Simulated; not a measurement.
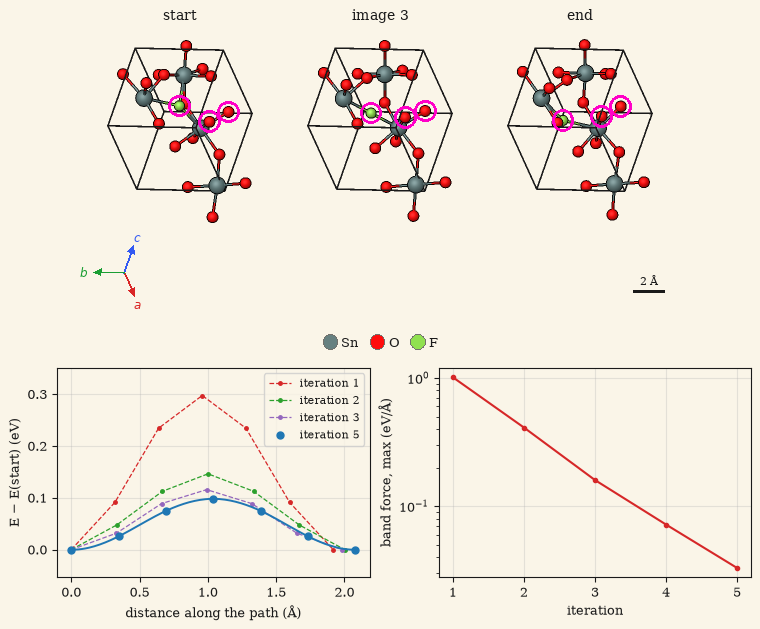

A search for the minimum-energy path of a defect cell of composition Sn4O8F (cell charge −1) (13 atoms in the cell) by the nudged elastic band. Images are numbered from 0 (start) to 6 (end). The plot follows the band through its iterations. A ball-and-stick model of the simulation cell (origin moved), seen from a free direction. The atoms that move most are ringed. Bonds to atoms that aren't drawn are left out.

Theory: DFT PBE, scalar-relativistic, plane waves, PAW. Run with plane-wave cutoff 420 eV; k-point mesh 3 × 3 × 3; Gaussian smearing 0.02 eV; 5 movable images; climbing image.

Did the band converge, and can the barrier be trusted?

Answer. The run is converged, with reservations. The band converged in 5 iterations. The largest component of the band force went from 1 to 0.033 eV/Å. The climbing image converged on the top of the path. Its curvatures weren't checked. The first iteration put the highest image at 0.298 eV. The barrier is about 0.098 eV in both directions, with image 3 at the top; the ends have the same energy.

Limits of the set-up: the periodic images lie only 5.8 Å apart, so the values are limited by the cell's size; the cell is charged, on a uniform background, and energies carry no finite-size correction.

Timing: a run of the PBE path search behind this (13 atoms in its input) needed 99 s (wall time) on 4 threads of Intel Xeon Platinum 8488C (Sapphire Rapids), with a peak memory of 1 GiB. Command: `dft run input.yaml --threads 4 --pin off --max-ram 8192MiB --backend cpu --events-out ev --progress --plain --runs-dir out`. The host was shared, so the time is rough. The program was a development build.
